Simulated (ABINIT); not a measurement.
Run report: HgTe, geometry relaxation (part 1 of 2)

The run: geometry relaxation of HgTe (F-43m, 2 atoms in the cell). Method and program: Kohn-Sham DFT of a periodic cell, LDA, JTH PAW LDA v2.0, no spin polarisation (ABINIT 10.8.3).

The structure derives from an entry of the Crystallography Open Database.

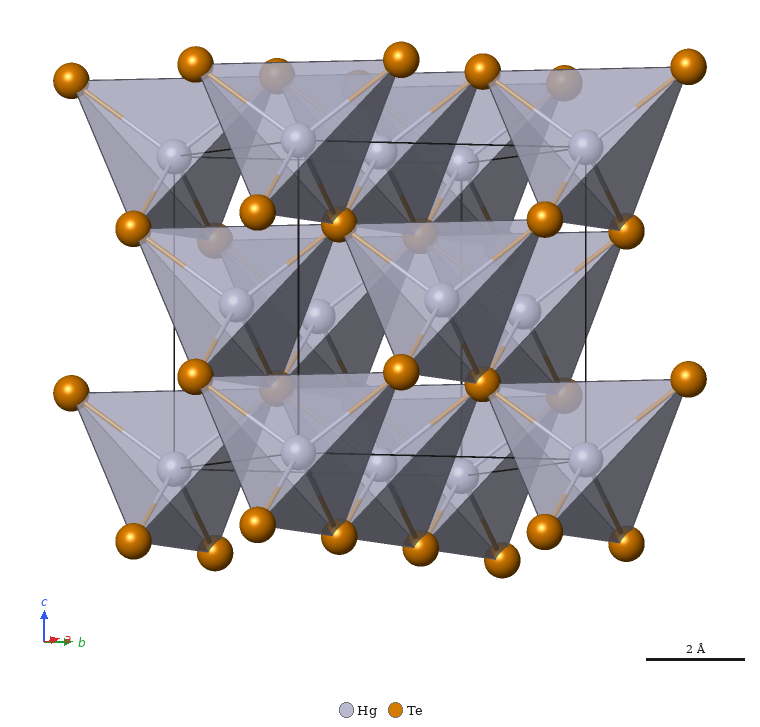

Figure 1. The input geometry (polyhedral view of the cell 4 times as large as that of the calculation, set on its symmetry axes, seen at an oblique angle; polyhedra are completed across the faces of the cell). An atom can appear more than once, as a periodic image.

Input
```
pp_dirpath "./"
pseudos "Hg.LDA_PW-JTH.xml, Te.LDA_PW-JTH.xml"

acell 4.5459894962 4.5459894962 4.5459894962 Angstrom
rprim
     0.0000000000     0.7071067812     0.7071067812
     0.7071067812     0.0000000000     0.7071067812
     0.7071067812     0.7071067812     0.0000000000
ntypat 2
znucl 80 52
natom 2
typat 1 2
chkprim 0
chksymtnons 0
tolsym 1.0e-6
xred
            0.0            0.0            0.0
            3/4            3/4            3/4

ecut 19.0
pawecutdg 38.0
ecutsm 0.5

kptopt 1
ngkpt 5 5 5
nshiftk 1
shiftk 0.0 0.0 0.0

ixc 7

nband 13
occopt 3
tsmear 0.05 eV

nstep 80
tolvrs 1.0e-10

iomode 3
prteig 0
prtebands 0
prtwf 0
prtden 0

ionmov 2
optcell 2
ntime 50
tolmxf 2.0e-5
dilatmx 1.08
```

Hardware: 4 threads of Arm Neoverse V2, 24 GiB of memory available, shared host.

Run as:
```bash
mpirun --bind-to none -np 4 abinit run.abi > log 2>&1
```

The program's output
```
.Version 10.8.3 of ABINIT
 Symmetries : space group F-4 3 m (#216); Bravais cF (face-center cubic)
================================================================================
 Values of the parameters that define the memory need of the present run
     intxc =       0    ionmov =       2      iscf =      17    lmnmax =      18
     lnmax =       6     mgfft =      40  mpssoang =       3    mqgrid =    3001
     natom =       2  nloc_mem =       2    nspden =       1   nspinor =       1
    nsppol =       1      nsym =      24    n1xccc =       1    ntypat =       2
    occopt =       3   xclevel =       1
       mpw =        2251          nfft =       64000          nkpt =          10
Pmy_natom=         1
 PAW method is used; the additional fine FFT grid is defined by:
   mgfftf=        54    nfftf =    157464
================================================================================
================================================================================

--------------------------------------------------------------------------------
------------- Echo of variables that govern the present computation ------------
--------------------------------------------------------------------------------
 -outvars: echo values of preprocessed input variables --------
            acell      8.5906751191E+00  8.5906751191E+00  8.5906751191E+00 Bohr
              amu      2.00590000E+02  1.27600000E+02
          chkprim           0
      chksymtnons           0
          dilatmx      1.08000000E+00
             ecut      1.90000000E+01 Hartree
           ecutsm      5.00000000E-01 Hartree
           ionmov           2
              ixc           7
         kptrlatt        5    0    0      0    5    0      0    0    5
          kptrlen      4.29533756E+01
            natom           2
            nband          13
            ngfft          40      40      40
          ngfftdg          54      54      54
             nkpt          10
            nstep          80
             nsym          24
            ntime          50
           ntypat           2
           occopt           3
          optcell           2
        pawecutdg      3.80000000E+01 Hartree
           prtden           0
        prtebands           0
           prteig           0
            prtwf           0
            rprim      0.0000000000E+00  7.0710678120E-01  7.0710678120E-01
                       7.0710678120E-01  0.0000000000E+00  7.0710678120E-01
                       7.0710678120E-01  7.0710678120E-01  0.0000000000E+00
          spgroup         216
           tolmxf      2.00000000E-05
           tolsym      1.00000000E-06
           tolvrs      1.00000000E-10
           tsmear      1.83746611E-03 Hartree
            typat      1  2
           useylm           1
           xangst      0.0000000000E+00  0.0000000000E+00  0.0000000000E+00
                       4.8217500000E+00  4.8217500000E+00  4.8217500000E+00
            xcart      0.0000000000E+00  0.0000000000E+00  0.0000000000E+00
                       9.1117869477E+00  9.1117869477E+00  9.1117869477E+00
             xred      0.0000000000E+00  0.0000000000E+00  0.0000000000E+00
                       7.5000000000E-01  7.5000000000E-01  7.5000000000E-01
            znucl       80.00000   52.00000

================================================================================

 chkinp: Checking input parameters for consistency.

================================================================================
== DATASET  1 ==================================================================

--- !DatasetInfo
iteration_state: {dtset: 1, }
dimensions: {natom: 2, nkpt: 10, mband: 13, nsppol: 1, nspinor: 1, nspden: 1, mpw: 2251, }
cutoff_energies: {ecut:  19.0, pawecutdg:  38.0, }
electrons: {nelect:   1.80000000E+01, charge:   0.00000000E+00, occopt:   3.00000000E+00, tsmear:   1.83746611E-03, }
meta: {optdriver: 0, ionmov: 2, optcell: 2, iscf: 17, paral_kgb: 0, }
...

 Exchange-correlation functional for the present dataset will be:
  LDA: Perdew-Wang 92 LSD fit to Ceperley-Alder data - ixc=7
  J.P.Perdew and Y.Wang, PRB 45, 13244 (1992)

 Real(R)+Recip(G) space primitive vectors, cartesian coordinates (Bohr,Bohr^-1):
 R(1)=  0.0000000  6.0745246  6.0745246  G(1)= -0.0823110  0.0823110  0.0823110
 R(2)=  6.0745246  0.0000000  6.0745246  G(2)=  0.0823110 -0.0823110  0.0823110
 R(3)=  6.0745246  6.0745246  0.0000000  G(3)=  0.0823110  0.0823110 -0.0823110
 Unit cell volume ucvol=  4.4829809E+02 bohr^3
 Angles (23,13,12)=  6.00000000E+01  6.00000000E+01  6.00000000E+01 degrees

 Coarse grid specifications (used for wave-functions):

 getcut: wavevector=  0.0000  0.0000  0.0000  ngfft=  40  40  40
         ecut(hartree)=     22.162   => boxcut(ratio)=   2.19719

 Fine grid specifications (used for densities):

 getcut: wavevector=  0.0000  0.0000  0.0000  ngfft=  54  54  54
         ecut(hartree)=     44.323   => boxcut(ratio)=   2.09814

--- Pseudopotential description ------------------------------------------------
- pspini: atom type   1  psp file is ./Hg.LDA_PW-JTH.xml
 Pseudopotential format is: paw10
 basis_size (lnmax)=  6 (lmn_size= 18), orbitals=   0   0   1   1   2   2
 Spheres core radius: rc_sph= 2.40020299
 Shapefunction is SIN type: shapef(r)=[sin(pi*r/rshp)/(pi*r/rshp)]**2
 Radius for shape functions =  2.25617906
 Compensation charge density is not taken into account in XC energy/potential

- pspini: atom type   2  psp file is ./Te.LDA_PW-JTH.xml
 Pseudopotential format is: paw10
 basis_size (lnmax)=  4 (lmn_size=  8), orbitals=   0   0   1   1
 Spheres core radius: rc_sph= 2.31107438
 Shapefunction is SIN type: shapef(r)=[sin(pi*r/rshp)/(pi*r/rshp)]**2
 Radius for shape functions =  2.10488624
 Compensation charge density is not taken into account in XC energy/potential

   2.71205293E+03                                ecore*ucvol(ha*bohr**3)
--------------------------------------------------------------------------------

================================================================================

=== [ionmov= 2] Broyden-Fletcher-Goldfarb-Shanno method (forces)
================================================================================

--- Iteration: ( 1/50) Internal Cycle: (1/1)
--------------------------------------------------------------------------------

---SELF-CONSISTENT-FIELD CONVERGENCE--------------------------------------------

--- !BeginCycle
iteration_state: {dtset: 1, itime: 1, icycle: 1, }
solver: {iscf: 17, nstep: 80, nline: 4, wfoptalg: 10, }
tolerances: {tolvrs: 1.00E-10, }
...

     iter   Etot(hartree)      deltaE(h)  residm     nres2
 ETOT  1  -50.709906538025    -5.071E+01 4.592E-02 1.159E+01
 ETOT  2  -50.873572196837    -1.637E-01 3.531E-03 1.228E+01
 ETOT  3  -50.832442809238     4.113E-02 8.962E-04 4.540E+00
 ETOT  4  -50.824279455707     8.163E-03 9.624E-04 3.973E-02
 ETOT  5  -50.827548672404    -3.269E-03 5.380E-04 5.802E-01
 ETOT  6  -50.826410627085     1.138E-03 4.733E-04 1.836E-01
 ETOT  7  -50.826126290994     2.843E-04 2.143E-04 9.431E-03
 ETOT  8  -50.826243042172    -1.168E-04 1.679E-04 2.805E-02
 ETOT  9  -50.826252700022    -9.658E-06 7.586E-05 1.448E-02
 ETOT 10  -50.826226078517     2.662E-05 6.101E-05 1.165E-03
 ETOT 11  -50.826231077539    -4.999E-06 2.890E-05 3.717E-04
 ETOT 12  -50.826231736258    -6.587E-07 2.275E-05 3.986E-04
 ETOT 13  -50.826231273331     4.629E-07 1.052E-05 1.412E-04
 ETOT 14  -50.826231293102    -1.977E-08 8.362E-06 1.501E-04
 ETOT 15  -50.826231153093     1.400E-07 3.851E-06 2.474E-05
 ETOT 16  -50.826231150829     2.264E-09 2.995E-06 9.569E-06
 ETOT 17  -50.826231143705     7.124E-09 1.388E-06 1.338E-06
 ETOT 18  -50.826231144943    -1.237E-09 1.084E-06 1.945E-08
 ETOT 19  -50.826231145768    -8.251E-10 5.030E-07 3.065E-08
 ETOT 20  -50.826231145733     3.502E-11 3.924E-07 2.754E-09
 ETOT 21  -50.826231145758    -2.467E-11 1.824E-07 1.521E-08
 ETOT 22  -50.826231145734     2.396E-11 1.420E-07 9.332E-11

 At SCF step   22       nres2   =  9.33E-11 < tolvrs=  1.00E-10 =>converged.

 Cartesian components of stress tensor (hartree/bohr^3)
  sigma(1 1)= -2.05034960E-05  sigma(3 2)=  0.00000000E+00
  sigma(2 2)= -2.05034960E-05  sigma(3 1)=  0.00000000E+00
  sigma(3 3)= -2.05034960E-05  sigma(2 1)=  0.00000000E+00

--- !ResultsGS
iteration_state: {dtset: 1, itime: 1, icycle: 1, }
comment   : Summary of ground state results
lattice_vectors:
- [  0.0000000,   6.0745246,   6.0745246, ]
- [  6.0745246,   0.0000000,   6.0745246, ]
- [  6.0745246,   6.0745246,   0.0000000, ]
lattice_lengths: [   8.59068,    8.59068,    8.59068, ]
lattice_angles: [ 60.000,  60.000,  60.000, ] # degrees, (23, 13, 12)
lattice_volume:   4.4829809E+02
convergence: {deltae:  2.396E-11, res2:  9.332E-11, residm:  1.420E-07, diffor: null, }
etotal    :  -5.08262311E+01
entropy   :   0.00000000E+00
fermie    :  -1.04938367E-01
cartesian_stress_tensor: # hartree/bohr^3
- [ -2.05034960E-05,   0.00000000E+00,   0.00000000E+00, ]
- [  0.00000000E+00,  -2.05034960E-05,   0.00000000E+00, ]
- [  0.00000000E+00,   0.00000000E+00,  -2.05034960E-05, ]
pressure_GPa:   6.0323E-01
xred      :
- [  0.0000E+00,   0.0000E+00,   0.0000E+00, Hg]
- [  7.5000E-01,   7.5000E-01,   7.5000E-01, Te]
cartesian_forces: # hartree/bohr
- [ -0.00000000E+00,  -0.00000000E+00,  -0.00000000E+00, ]
- [ -0.00000000E+00,  -0.00000000E+00,  -0.00000000E+00, ]
force_length_stats: {min:   0.00000000E+00, max:   0.00000000E+00, mean:   0.00000000E+00, }
...

 Integrated electronic density in atomic spheres:
 ------------------------------------------------
 Atom  Sphere_radius  Integrated_density
    1        2.40020          9.99131774
    2        2.31107          3.15702389

---OUTPUT-----------------------------------------------------------------------

 Cartesian coordinates (xcart) [bohr]
  0.00000000000000E+00  0.00000000000000E+00  0.00000000000000E+00
  9.11178694767236E+00  9.11178694767236E+00  9.11178694767236E+00
 Reduced coordinates (xred)
  0.00000000000000E+00  0.00000000000000E+00  0.00000000000000E+00
  7.50000000000000E-01  7.50000000000000E-01  7.50000000000000E-01
 Cartesian forces (fcart) [Ha/bohr]; max,rms= 0.00000E+00 0.00000E+00 (free atoms)
 -0.00000000000000E+00 -0.00000000000000E+00 -0.00000000000000E+00
 -0.00000000000000E+00 -0.00000000000000E+00 -0.00000000000000E+00
 Gradient of E wrt nuclear positions in reduced coordinates (gred)
  0.00000000000000E+00  0.00000000000000E+00  0.00000000000000E+00
  0.00000000000000E+00  0.00000000000000E+00  0.00000000000000E+00
 Scale of Primitive Cell (acell) [bohr]
  8.59067511907150E+00  8.59067511907150E+00  8.59067511907150E+00
 Real space primitive translations (rprimd) [bohr]
  0.00000000000000E+00  6.07452463178157E+00  6.07452463178157E+00
  6.07452463178157E+00  0.00000000000000E+00  6.07452463178157E+00
  6.07452463178157E+00  6.07452463178157E+00  0.00000000000000E+00
 Unitary Cell Volume (ucvol) [Bohr^3]=  4.48298089419335E+02
 Angles (23,13,12)= [degrees]
  6.00000000000000E+01  6.00000000000000E+01  6.00000000000000E+01
 Lengths [Bohr]
  8.59067511923493E+00  8.59067511923493E+00  8.59067511923493E+00
 Stress tensor in cartesian coordinates (strten) [Ha/bohr^3]
 -2.05034960207486E-05  0.00000000000000E+00  0.00000000000000E+00
  0.00000000000000E+00 -2.05034960207486E-05  0.00000000000000E+00
  0.00000000000000E+00  0.00000000000000E+00 -2.05034960207504E-05
 Total energy (etotal) [Ha]= -5.08262311457335E+01

--- Iteration: ( 2/50) Internal Cycle: (1/1)
--------------------------------------------------------------------------------

---SELF-CONSISTENT-FIELD CONVERGENCE--------------------------------------------

--- !BeginCycle
iteration_state: {dtset: 1, itime: 2, icycle: 1, }
solver: {iscf: 17, nstep: 80, nline: 4, wfoptalg: 10, }
tolerances: {tolvrs: 1.00E-10, }
...

     iter   Etot(hartree)      deltaE(h)  residm     nres2
 ETOT  1  -50.826276344606    -5.083E+01 5.635E-07 5.233E-03
 ETOT  2  -50.826250631264     2.571E-05 1.181E-07 6.986E-04
 ETOT  3  -50.826247019920     3.611E-06 6.503E-08 1.086E-04
 ETOT  4  -50.826246764662     2.553E-07 4.160E-08 4.887E-05
 ETOT  5  -50.826246781332    -1.667E-08 1.367E-08 5.466E-06
 ETOT  6  -50.826246807506    -2.617E-08 2.167E-09 1.233E-06
 ETOT  7  -50.826246810834    -3.327E-09 1.985E-09 3.119E-07
 ETOT  8  -50.826246811095    -2.612E-10 7.124E-10 1.413E-08
 ETOT  9  -50.826246811356    -2.616E-10 5.366E-10 1.666E-08
 ETOT 10  -50.826246811341     1.563E-11 2.542E-10 2.178E-09
 ETOT 11  -50.826246811339     1.670E-12 1.865E-10 2.965E-10
 ETOT 12  -50.826246811341    -2.323E-12 9.030E-11 2.277E-10
 ETOT 13  -50.826246811341     8.953E-13 6.933E-11 9.764E-12

 At SCF step   13       nres2   =  9.76E-12 < tolvrs=  1.00E-10 =>converged.

 Cartesian components of stress tensor (hartree/bohr^3)
  sigma(1 1)= -1.73388051E-05  sigma(3 2)=  0.00000000E+00
  sigma(2 2)= -1.73388051E-05  sigma(3 1)=  0.00000000E+00
  sigma(3 3)= -1.73388051E-05  sigma(2 1)=  0.00000000E+00

--- !ResultsGS
iteration_state: {dtset: 1, itime: 2, icycle: 1, }
comment   : Summary of ground state results
lattice_vectors:
- [  0.0000000,   6.0782611,   6.0782611, ]
- [  6.0782611,   0.0000000,   6.0782611, ]
- [  6.0782611,   6.0782611,   0.0000000, ]
lattice_lengths: [   8.59596,    8.59596,    8.59596, ]
lattice_angles: [ 60.000,  60.000,  60.000, ] # degrees, (23, 13, 12)
lattice_volume:   4.4912585E+02
convergence: {deltae:  8.953E-13, res2:  9.764E-12, residm:  6.933E-11, diffor: null, }
etotal    :  -5.08262468E+01
entropy   :   0.00000000E+00
fermie    :  -1.05274711E-01
cartesian_stress_tensor: # hartree/bohr^3
- [ -1.73388051E-05,   0.00000000E+00,   0.00000000E+00, ]
- [  0.00000000E+00,  -1.73388051E-05,   0.00000000E+00, ]
- [  0.00000000E+00,   0.00000000E+00,  -1.73388051E-05, ]
pressure_GPa:   5.1013E-01
xred      :
- [  0.0000E+00,   0.0000E+00,   0.0000E+00, Hg]
- [  7.5000E-01,   7.5000E-01,   7.5000E-01, Te]
cartesian_forces: # hartree/bohr
- [ -0.00000000E+00,  -0.00000000E+00,  -0.00000000E+00, ]
- [ -0.00000000E+00,  -0.00000000E+00,  -0.00000000E+00, ]
force_length_stats: {min:   0.00000000E+00, max:   0.00000000E+00, mean:   0.00000000E+00, }
...

 Integrated electronic density in atomic spheres:
 ------------------------------------------------
 Atom  Sphere_radius  Integrated_density
    1        2.40020          9.99457246
    2        2.31107          3.16058568

---OUTPUT-----------------------------------------------------------------------
```
